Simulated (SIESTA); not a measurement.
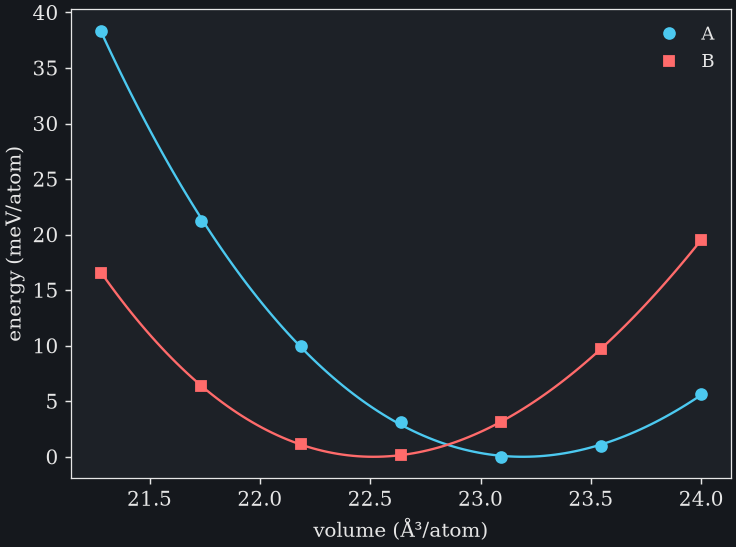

The figure compares two calculations of the energy against volume, each curve from its own zero. The first is for Ge, space group Fd-3m (No. 227).

The cell holds 2 atoms.

Computed with SIESTA 5.4.2: DFT in numerical atomic orbitals with pseudopotentials, no spin polarisation; energies at scaled volumes of the given cell, shape and fractions fixed, counted from the fit's minimum, third-order Birch-Murnaghan fit. Level: LDA.

- k mesh: 8×8×8
- occupations: Fermi–Dirac
- smearing width: 0.05 eV
- potentials: PseudoDojo 0.4 standard, converted to PSML, two zetas on semicore shells
- program settings: basis DZP, mesh cutoff 800 Ry

In the second, the level changes from LDA to PBEsol.

**Which of A and B is the second calculation, and what did the change do?**

A. The equilibrium volume rises from 22.52 to 23.19 Å³/atom (+3.0 %) and the bulk modulus falls from 71.3 to 67.2 GPa (−5.8 %).

For both, limits of the calculation: mulliken charges mean little with such far-reaching orbitals.

V0 and the bulk modulus come from third-order Birch–Murnaghan fits.

Wall times with 2 atoms in the input: PBEsol single point (7 runs), 54 to 65 s each; LDA single point (7 runs), 47 to 76 s each; PBEsol equation of state, 6.8 min; LDA equation of state, 7.4 min. They ran on one thread of Arm Neoverse V1 or Intel Xeon 6975P-C (Granite Rapids). Each time covers all that its run computed. The hosts were shared with other jobs.
